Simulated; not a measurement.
Read the following structure.

```yaml
crystal:
  lattice:
    - [4.38249, 0.00000, 0.00000]
    - [0.00000, 4.38249, 0.00000]
    - [0.00000, 0.00000, 4.38249]
  atoms:
    - { symbol: Zn, position: [0.00000, 0.00000, 0.00000] }
    - { symbol: O, position: [0.50000, 0.00000, 0.00000] }
    - { symbol: Zn, position: [0.00000, 0.50000, 0.50000] }
    - { symbol: O, position: [0.50000, 0.50000, 0.50000] }
    - { symbol: Zn, position: [0.50000, 0.00000, 0.50000] }
    - { symbol: O, position: [0.00000, 0.00000, 0.50000] }
    - { symbol: Zn, position: [0.50000, 0.50000, 0.00000] }
    - { symbol: O, position: [0.00000, 0.50000, 0.00000] }
```

Summarise the structure in words.

Answer. The material is ZnO. Its lattice is face-centred cubic, its space group Fm-3m (No. 225). In terms of structure types, this is rock salt (NaCl type). The cell holds 8 atoms (4 Zn, 4 O), Z = 4. The polyhedra are ZnO6 octahedra; they share corners and edges. Each Zn atom is coordinated by six O in an octahedral arrangement at 2.19 Å. Each O is bonded to six Zn in an octahedral arrangement at 2.19 Å. The bonds build a three-dimensional framework.

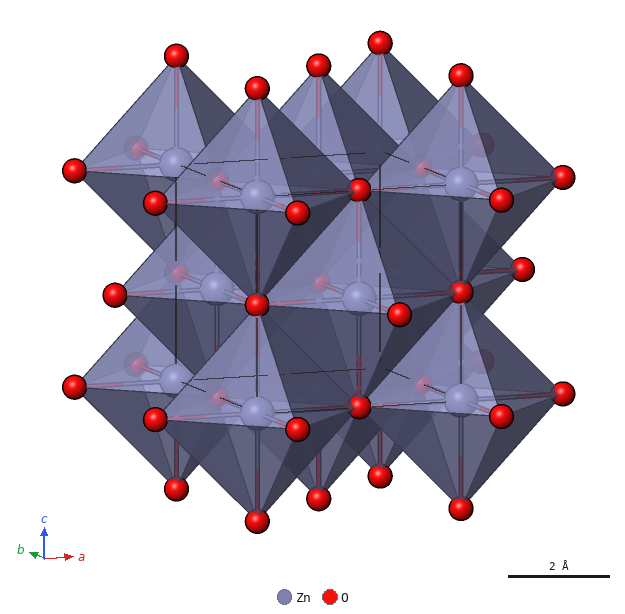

Polyhedral drawing of the structure, looking slightly off an axis. One conventional unit cell is framed, with atoms on its boundary repeated. Some neighbours outside the box are added. Colours: zinc blue, oxygen red.

Provenance: a structure listed in the Materials Project. The cell was then strained or its atoms displaced on purpose. A calculation with the program used it as input.

At this level of theory the cell isn't at rest (stretched, at -6 GPa), so its distances can differ from those at equilibrium, the more so the softer the solid.

Run time: the PBE single point behind this (2 atoms in its input) took 4.6 s on one thread (processor not recorded). Command: `dft run input.yaml --threads 1 --pin off --max-ram 1331MiB --backend cpu --events-out ev --progress --plain --runs-dir out`. The program was a development build.
